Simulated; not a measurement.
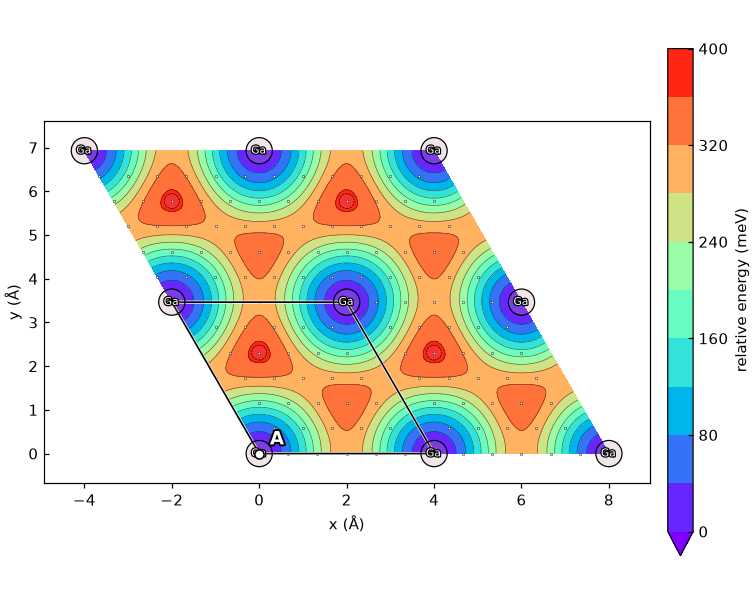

Cu on a GaAs(001) slab cut from the P6_3mc phase, its upper half relaxed before the scan (8 atoms of substrate and one adsorbate in a 1 × 1 cell). Cu is moved over the surface cell at a fixed height above a rigid substrate; the origin of the map has the adsorbate above Ga8; the height is held at 3.10 Å. Places are given modulo a cell vector. The map is drawn in real space over the plane of the surface. The scan uses a 6 × 6 grid; 10 points were computed and 26 follow by symmetry. All energies are given in meV relative to the lowest grid point. With one adsorbate in each 1 × 1 cell, its nearest image is 4.0 Å away, so neighbouring adsorbates interact. At a fixed height the lowest place need not be the adsorption site. Theory: DFT PBE+D3(BJ), scalar-relativistic, plane waves, PAW. Settings: cutoff 420 eV, k-mesh 9×9×1, gaussian smearing 0.05 eV, spin-polarised.

Drawn: filled contours, dots at the grid points, labelled circles for the atoms of the top layer and small ones for the second layer, the outline of one cell of the 2 × 2 shown, the point A. Between grid points the surface is interpolated.

Question: Find the lowest pass out of the well at A.

Answer: The easiest path leads from the well at the top site over a surface Ga atom, (0/6, 0/6) of the cell vectors to its copy one period on. Its highest point lies about 310 meV above the bottom of the first well on the interpolated surface, at a bridge site between two Ga atoms, (3/6, 3/6) of the cell vectors. This is the barrier on the constrained surface; relaxing the other coordinates would change it.

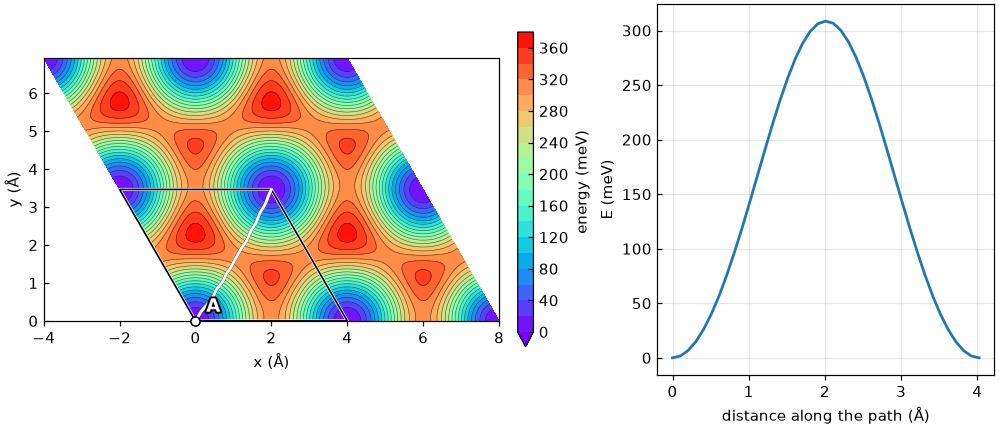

In the figure: filled contours, a line along the lowest path, the outline of one cell of the 2 × 2 shown, the energy along the path at the right. Between grid points the surface is interpolated.

PAW datasets: the set soft_1.

Time and hardware: the run behind this (9 atoms in its input) took 22 min of wall time on 4 threads of Arm Neoverse V1. Launch command: `dft run input.yaml --threads 4 --pin off --max-ram 12288MiB --backend cpu --events-out ev --progress --plain --runs-dir out`. The host was shared, and the program was a development build.
